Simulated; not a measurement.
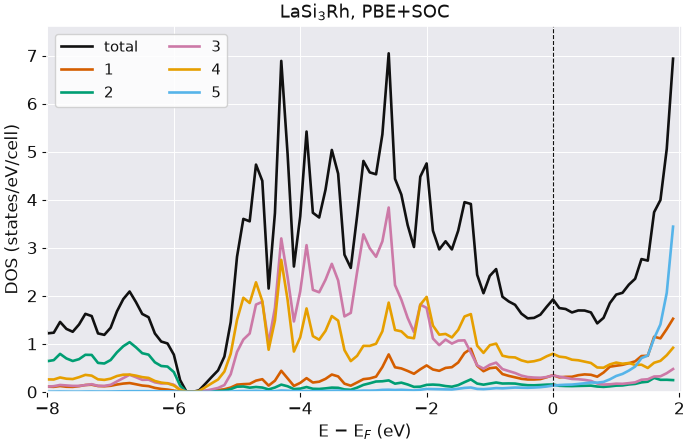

Density of states. Energies are counted from the Fermi level. The partial curves are projected on Löwdin-orthogonalised atomic shells.

System: LaSi₃Rh, space group I4mm (No. 107), 5 atoms in the cell, LaSi3Rh type; a = 5.79 Å, b = 5.79 Å, c = 5.79 Å, α = 136.59°, β = 136.59°, γ = 63.08°.

Computed with an electronic-structure code: DFT PBE, spin-orbit coupling, plane waves, PAW, 10×10×10 k mesh, Gaussian smearing of 0.05 eV.

The numbered curves are projections. Which is which? The candidates: La 4f, La 5d, Rh 4d, Si 3p, Si 3s.

Answer. 1 is La 5d; 2 is Si 3s; 3 is Rh 4d; 4 is Si 3p; 5 is La 4f.

Metal or insulator, and how many states lie at the Fermi level?

Answer. It is a metal. The density of states at the Fermi level is about 1.8 per eV and cell (mean within 0.25 eV), or 0.35 per atom.

Run time: the PBE single point with spin-orbit coupling behind this (5 atoms in its input) needed 76 s of wall time on 4 threads of Arm Neoverse V2, with a peak memory of 1.4 GiB. The host was shared with other jobs. The program was a development build.
